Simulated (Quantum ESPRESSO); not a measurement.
# Electronic-structure run of In₂GaAs₃

In₂GaAs₃ (6 atoms in the cell), computed with Kohn-Sham DFT of a periodic cell, PBEsol, GBRV 1.5 PBEsol (Quantum ESPRESSO 7.5).

The structure derives from a Materials Project entry. The run did not end well.

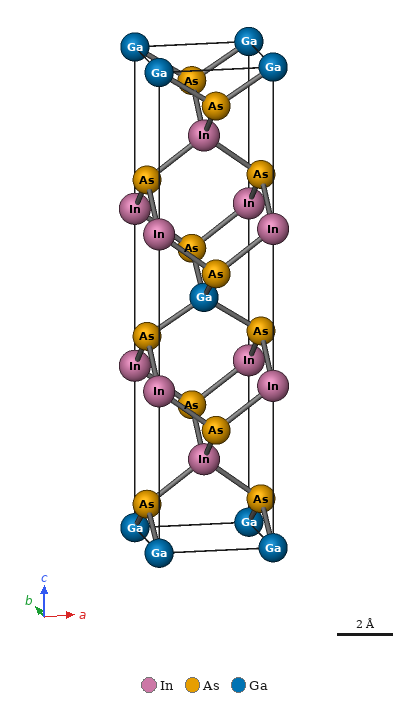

**Figure 1.** The structure (ball-and-stick view of the cell 2 times as large as that of the calculation, set on its symmetry axes, seen slightly off an axis). An atom can appear more than once, as a periodic image. Near neighbours in the periodic cell (some may lie outside the picture): In has 4 As at 2.66 to 2.67 Å; As has 2 Ga at 2.54 Å and 2 In at 2.67 Å; As has 4 In at 2.66 Å; Ga has 4 As at 2.54 Å.

Input file:
```
&CONTROL
  calculation = 'scf'
  prefix = 'pwscf'
  outdir = './tmp'
  pseudo_dir = './pseudo'
  tprnfor = .true.
  tstress = .true.
  disk_io = 'low'
/
&SYSTEM
  ibrav = 0
  celldm(1) = 8
  nat = 6
  ntyp = 3
  ecutwfc = 56
  ecutrho = 448
  nbnd = 40
  occupations = 'smearing'
  smearing = 'fd'
  degauss = 0.00367493
/
&ELECTRONS
  conv_thr = 1.2d-09
  electron_maxstep = 120
  mixing_beta = 0.5
/
ATOMIC_SPECIES
In   114.8180 in_pbesol_v1.4.uspp.F.UPF
As    74.9216 as_pbesol_v1.uspp.F.UPF
Ga    69.7230 ga_pbesol_v1.4.uspp.F.UPF
CELL_PARAMETERS alat
 -0.5055452020383   0.5055452020383   2.1401299539477
  0.5055452020383  -0.5055452020383   2.1401299539477
  0.5055452020383   0.5055452020383  -2.1401299539477
ATOMIC_POSITIONS crystal
In     0.6632440000    0.6632440000    0.0000000000
In     0.3367560000    0.3367560000    0.0000000000
As     0.9245250000    0.4245250000    0.5000000000
As     0.5754750000    0.0754750000    0.5000000000
As     0.2500000000    0.7500000000    0.5000000000
Ga     0.0000000000    0.0000000000    0.0000000000
K_POINTS automatic
9 9 9 0 0 0
```

Run on 2 threads of Arm Neoverse V2, 24 GiB of memory available, shared host.

Launch command:
```bash
OMP_NUM_THREADS=1 mpirun -n 2 pw.x -nk 2 -in pw.in > pw.out
```

Output:
```
This program is part of the open-source Quantum ESPRESSO suite
     for quantum simulation of materials; please cite
         "P. Giannozzi et al., J. Phys.:Condens. Matter 21 395502 (2009);
         "P. Giannozzi et al., J. Phys.:Condens. Matter 29 465901 (2017);
         "P. Giannozzi et al., J. Chem. Phys. 152 154105 (2020);
          URL
     in publications or presentations arising from this work. More details at

     Message from routine setup:
     using ibrav=0 with symmetry is DISCOURAGED, use correct ibrav instead

     K-points division:     npool     =       2
     Subspace diagonalization in iterative solution of the eigenvalue problem:
     a serial algorithm will be used

     G-vector sticks info
     --------------------
     sticks:   dense  smooth     PW     G-vecs:    dense   smooth      PW
     Sum        6977    3487   1043               179411    63401   10525

     Using Slab Decomposition

     bravais-lattice index     =            0
     lattice parameter (alat)  =       8.0000  a.u.
     unit-cell volume          =    1120.1859 (a.u.)^3
     number of atoms/cell      =            6
     number of atomic types    =            3
     number of electrons       =        60.00
     number of Kohn-Sham states=           40
     kinetic-energy cutoff     =      56.0000  Ry
     charge density cutoff     =     448.0000  Ry
     scf convergence threshold =      1.2E-09
     mixing beta               =       0.5000
     number of iterations used =            8  plain     mixing
     Exchange-correlation= SLA  PW   PSX  PSC
                           (   1   4  10   8   0   0   0)

     celldm(1)=   8.000000  celldm(2)=   0.000000  celldm(3)=   0.000000
     celldm(4)=   0.000000  celldm(5)=   0.000000  celldm(6)=   0.000000

     crystal axes: (cart. coord. in units of alat)
               a(1) = (  -0.505545   0.505545   2.140130 )
               a(2) = (   0.505545  -0.505545   2.140130 )
               a(3) = (   0.505545   0.505545  -2.140130 )

     reciprocal axes: (cart. coord. in units 2 pi/alat)
               b(1) = ( -0.000000  0.989031  0.233631 )
               b(2) = (  0.989031 -0.000000  0.233631 )
               b(3) = (  0.989031  0.989031  0.000000 )

     PseudoPot. # 1 for In read from file:
     in_pbesol_v1.4.uspp.F.UPF
     Pseudo is Ultrasoft + core correction, Zval = 13.0
     Generated by new atomic code, or converted to UPF format
     Using radial grid of  889 points,  6 beta functions with:
                l(1) =   0
                l(2) =   0
                l(3) =   1
                l(4) =   1
                l(5) =   2
                l(6) =   2
     Q(r) pseudized with  6 coefficients,  rinner =    1.400   1.400   1.400
                                                       1.400   1.400

     PseudoPot. # 2 for As read from file:
     as_pbesol_v1.uspp.F.UPF
     Pseudo is Ultrasoft + core correction, Zval =  5.0
     Generated by new atomic code, or converted to UPF format
     Using radial grid of  875 points,  6 beta functions with:
                l(1) =   0
                l(2) =   0
                l(3) =   1
                l(4) =   1
                l(5) =   2
                l(6) =   2
     Q(r) pseudized with  8 coefficients,  rinner =    1.300   1.300   1.300
                                                       1.300   1.300

     PseudoPot. # 3 for Ga read from file:
     ga_pbesol_v1.4.uspp.F.UPF
     Pseudo is Ultrasoft + core correction, Zval = 19.0
     Generated by new atomic code, or converted to UPF format
     Using radial grid of  871 points,  6 beta functions with:
                l(1) =   0
                l(2) =   0
                l(3) =   1
                l(4) =   1
                l(5) =   2
                l(6) =   2
     Q(r) pseudized with  8 coefficients,  rinner =    1.250   1.250   1.250
                                                       1.250   1.250

     atomic species   valence    mass     pseudopotential
     In               13.00   114.81800     In( 1.00)
     As                5.00    74.92160     As( 1.00)
     Ga               19.00    69.72300     Ga( 1.00)

      8 Sym. Ops. (no inversion) found

   Cartesian axes

     site n.     atom                  positions (alat units)
         1        In     tau(   1) = (  -0.0000000   0.0000000   2.8388567  )
         2        In     tau(   2) = (  -0.0000000   0.0000000   1.4414032  )
         3        As     tau(   3) = (   0.0000000   0.5055452   1.8170773  )
         4        As     tau(   4) = (   0.0000000   0.5055452   0.3230526  )
         5        As     tau(   5) = (   0.5055452   0.0000000   1.0700650  )
         6        Ga     tau(   6) = (   0.0000000   0.0000000   0.0000000  )

     number of k points=    75  Fermi-Dirac smearing, width (Ry)=  0.0037
                       cart. coord. in units 2pi/alat
        k(    1) = (   0.0000000   0.0000000   0.0000000), wk =   0.0027435
        k(    2) = (   0.1098924   0.1098924   0.0000000), wk =   0.0109739
        k(    3) = (   0.2197847   0.2197847   0.0000000), wk =   0.0109739
        k(    4) = (   0.3296771   0.3296771   0.0000000), wk =   0.0109739
        k(    5) = (   0.4395694   0.4395694   0.0000000), wk =   0.0109739
        k(    6) = (   0.1098924  -0.0000000   0.0259590), wk =   0.0219479
        k(    7) = (   0.2197847   0.1098924   0.0259590), wk =   0.0438957
        k(    8) = (   0.3296771   0.2197847   0.0259590), wk =   0.0438957
        k(    9) = (   0.4395694   0.3296771   0.0259590), wk =   0.0438957
        k(   10) = (   0.5494618   0.4395694   0.0259590), wk =   0.0219479
        k(   11) = (   0.2197847  -0.0000000   0.0519179), wk =   0.0219479
        k(   12) = (   0.3296771   0.1098924   0.0519179), wk =   0.0438957
        k(   13) = (   0.4395694   0.2197847   0.0519179), wk =   0.0438957
        k(   14) = (   0.5494618   0.3296771   0.0519179), wk =   0.0438957
        k(   15) = (   0.1098924  -0.1098924   0.0519179), wk =   0.0219479
        k(   16) = (   0.3296771  -0.0000000   0.0778769), wk =   0.0219479
        k(   17) = (   0.4395694   0.1098924   0.0778769), wk =   0.0438957
        k(   18) = (   0.5494618   0.2197847   0.0778769), wk =   0.0438957
        k(   19) = (   0.6593542   0.3296771   0.0778769), wk =   0.0219479
        k(   20) = (   0.1098924  -0.2197847   0.0778769), wk =   0.0438957
        k(   21) = (   0.4395694  -0.0000000   0.1038359), wk =   0.0219479
        k(   22) = (   0.5494618   0.1098924   0.1038359), wk =   0.0438957
        k(   23) = (   0.6593542   0.2197847   0.1038359), wk =   0.0438957
        k(   24) = (   0.1098924  -0.3296771   0.1038359), wk =   0.0438957
        k(   25) = (   0.2197847  -0.2197847   0.1038359), wk =   0.0219479
        k(   26) = (   0.2197847   0.2197847   0.0519179), wk =   0.0219479
        k(   27) = (   0.3296771   0.3296771   0.0519179), wk =   0.0219479
        k(   28) = (   0.4395694   0.4395694   0.0519179), wk =   0.0219479
        k(   29) = (  -0.0000000  -0.0000000   0.0519179), wk =   0.0054870
        k(   30) = (   0.3296771   0.2197847   0.0778769), wk =   0.0438957
        k(   31) = (   0.4395694   0.3296771   0.0778769), wk =   0.0438957
        k(   32) = (   0.5494618   0.4395694   0.0778769), wk =   0.0219479
        k(   33) = (  -0.0000000  -0.1098924   0.0778769), wk =   0.0219479
        k(   34) = (   0.4395694   0.2197847   0.1038359), wk =   0.0438957
        k(   35) = (   0.5494618   0.3296771   0.1038359), wk =   0.0438957
        k(   36) = (  -0.0000000  -0.2197847   0.1038359), wk =   0.0219479
        k(   37) = (   0.1098924  -0.1098924   0.1038359), wk =   0.0219479
        k(   38) = (   0.6593542   0.3296771   0.1297948), wk =   0.0219479
        k(   39) = (  -0.0000000  -0.3296771   0.1297948), wk =   0.0219479
        k(   40) = (   0.1098924  -0.2197847   0.1297948), wk =   0.0438957
        k(   41) = (   0.0000000   0.5494618  -0.0778769), wk =   0.0219479
        k(   42) = (  -0.8791389  -0.3296771  -0.0778769), wk =   0.0438957
        k(   43) = (  -0.7692465  -0.2197847  -0.0778769), wk =   0.0219479
        k(   44) = (  -0.0000000   0.4395694  -0.0519179), wk =   0.0219479
        k(   45) = (   0.1098924   0.5494618  -0.0519179), wk =   0.0438957
        k(   46) = (  -0.7692465  -0.3296771  -0.0519179), wk =   0.0438957
        k(   47) = (   0.0000000   0.3296771  -0.0259590), wk =   0.0219479
        k(   48) = (   0.1098924   0.4395694  -0.0259590), wk =   0.0438957
        k(   49) = (   0.2197847   0.5494618  -0.0259590), wk =   0.0438957
        k(   50) = (  -0.6593542  -0.3296771  -0.0259590), wk =   0.0219479
        k(   51) = (  -0.0000000   0.2197847  -0.0000000), wk =   0.0109739
        k(   52) = (   0.1098924   0.3296771  -0.0000000), wk =   0.0219479
        k(   53) = (   0.2197847   0.4395694  -0.0000000), wk =   0.0219479
        k(   54) = (   0.3296771   0.5494618  -0.0000000), wk =   0.0219479
        k(   55) = (   0.4395694   0.4395694   0.1038359), wk =   0.0219479
        k(   56) = (  -0.0000000  -0.0000000   0.1038359), wk =   0.0054870
        k(   57) = (  -0.0000000  -0.1098924   0.1297948), wk =   0.0219479
        k(   58) = (  -0.0000000  -0.2197847   0.1557538), wk =   0.0219479
        k(   59) = (   0.1098924  -0.1098924   0.1557538), wk =   0.0219479
        k(   60) = (   0.0000000   0.6593542  -0.0519179), wk =   0.0219479
        k(   61) = (  -0.8791389  -0.2197847  -0.0519179), wk =   0.0438957
        k(   62) = (  -0.0000000   0.5494618  -0.0259590), wk =   0.0219479
        k(   63) = (   0.1098924   0.6593542  -0.0259590), wk =   0.0438957
        k(   64) = (  -0.7692465  -0.2197847  -0.0259590), wk =   0.0219479
        k(   65) = (   0.0000000   0.4395694  -0.0000000), wk =   0.0109739
        k(   66) = (   0.1098924   0.5494618  -0.0000000), wk =   0.0219479
        k(   67) = (   0.2197847   0.6593542  -0.0000000), wk =   0.0219479
        k(   68) = (  -0.0000000  -0.0000000   0.1557538), wk =   0.0054870
        k(   69) = (  -0.0000000  -0.1098924   0.1817127), wk =   0.0219479
        k(   70) = (   0.0000000   0.7692465  -0.0259590), wk =   0.0219479
        k(   71) = (  -0.8791389  -0.1098924  -0.0259590), wk =   0.0219479
        k(   72) = (  -0.0000000   0.6593542  -0.0000000), wk =   0.0109739
        k(   73) = (   0.1098924   0.7692465  -0.0000000), wk =   0.0219479
        k(   74) = (  -0.0000000  -0.0000000   0.2076717), wk =   0.0054870
        k(   75) = (   0.0000000   0.8791389  -0.0000000), wk =   0.0109739

     Dense  grid:   179411 G-vectors     FFT dimensions: ( 125, 125, 125)

     Smooth grid:    63401 G-vectors     FFT dimensions: (  90,  90,  90)

     Initial potential from superposition of free atoms

     starting charge      55.9993, renormalised to      60.0000
     Starting wfcs are   42 randomized atomic wfcs

     Self-consistent Calculation

     iteration #  1     ecut=    56.00 Ry     beta= 0.50
     Davidson diagonalization with overlap
     ethr =  1.00E-02,  avg # of iterations =  7.3

     total energy              =    -699.00136779 Ry
     estimated scf accuracy    <     157.86673447 Ry

     iteration #  2     ecut=    56.00 Ry     beta= 0.50
     Davidson diagonalization with overlap
     ethr =  1.00E-02,  avg # of iterations = 11.1

     total energy              =    -725.54402097 Ry
     estimated scf accuracy    <     844.50981760 Ry

     iteration #  3     ecut=    56.00 Ry     beta= 0.50
     Davidson diagonalization with overlap
     ethr =  1.00E-02,  avg # of iterations = 10.1

     total energy              =    -791.25667234 Ry
     estimated scf accuracy    <     104.41720790 Ry

     iteration #  4     ecut=    56.00 Ry     beta= 0.50
     Davidson diagonalization with overlap
     ethr =  1.00E-02,  avg # of iterations =  3.9

     total energy              =    -802.28643381 Ry
     estimated scf accuracy    <       8.50206239 Ry

     iteration #  5     ecut=    56.00 Ry     beta= 0.50
     Davidson diagonalization with overlap
     ethr =  1.00E-02,  avg # of iterations =  1.2

     total energy              =    -802.25926132 Ry
     estimated scf accuracy    <       2.94108604 Ry

     iteration #  6     ecut=    56.00 Ry     beta= 0.50
     Davidson diagonalization with overlap
     ethr =  4.90E-03,  avg # of iterations =  1.0

     total energy              =    -801.81623050 Ry
     estimated scf accuracy    <       2.56154328 Ry

     iteration #  7     ecut=    56.00 Ry     beta= 0.50
     Davidson diagonalization with overlap
     ethr =  4.27E-03,  avg # of iterations =  1.0

     total energy              =    -801.33459107 Ry
     estimated scf accuracy    <       1.27900312 Ry

     iteration #  8     ecut=    56.00 Ry     beta= 0.50
     Davidson diagonalization with overlap
     ethr =  2.13E-03,  avg # of iterations =  2.2

     total energy              =    -801.40362059 Ry
     estimated scf accuracy    <       0.15034182 Ry

     iteration #  9     ecut=    56.00 Ry     beta= 0.50
     Davidson diagonalization with overlap
     ethr =  2.51E-04,  avg # of iterations =  6.8

     total energy              =    -801.40852913 Ry
     estimated scf accuracy    <       0.02540711 Ry

     iteration # 10     ecut=    56.00 Ry     beta= 0.50
     Davidson diagonalization with overlap
     ethr =  4.23E-05,  avg # of iterations =  3.9

     total energy              =    -801.40805990 Ry
     estimated scf accuracy    <       0.00460931 Ry

     iteration # 11     ecut=    56.00 Ry     beta= 0.50
     Davidson diagonalization with overlap
     c_bands:  1 eigenvalues not converged
     c_bands:  1 eigenvalues not converged
     ethr =  7.68E-06,  avg # of iterations =  6.3

     total energy              =    -801.40937221 Ry
     estimated scf accuracy    <       0.00027581 Ry

     iteration # 12     ecut=    56.00 Ry     beta= 0.50
     Davidson diagonalization with overlap
     c_bands:  1 eigenvalues not converged
     ethr =  4.60E-07,  avg # of iterations =  4.9

     total energy              =    -801.40958351 Ry
     estimated scf accuracy    <       0.00004256 Ry

     iteration # 13     ecut=    56.00 Ry     beta= 0.50
     Davidson diagonalization with overlap
     ethr =  7.09E-08,  avg # of iterations =  2.1

     total energy              =    -801.40958280 Ry
     estimated scf accuracy    <       0.00001546 Ry

     iteration # 14     ecut=    56.00 Ry     beta= 0.50
     Davidson diagonalization with overlap
     ethr =  2.58E-08,  avg # of iterations =  2.1

     total energy              =    -801.40958612 Ry
     estimated scf accuracy    <       0.00000052 Ry

     iteration # 15     ecut=    56.00 Ry     beta= 0.50
     Davidson diagonalization with overlap
```

Outcome:

| quantity | value |
| --- | --- |
| outcome | stopped at the time limit |
| space group (tolerance 0.01 Å) | I-4m2 (119) |
| wall time | 24 min |
| peak memory | 0.56 GiB |

What went wrong:

The run was cut off by its time limit, so the output is incomplete.
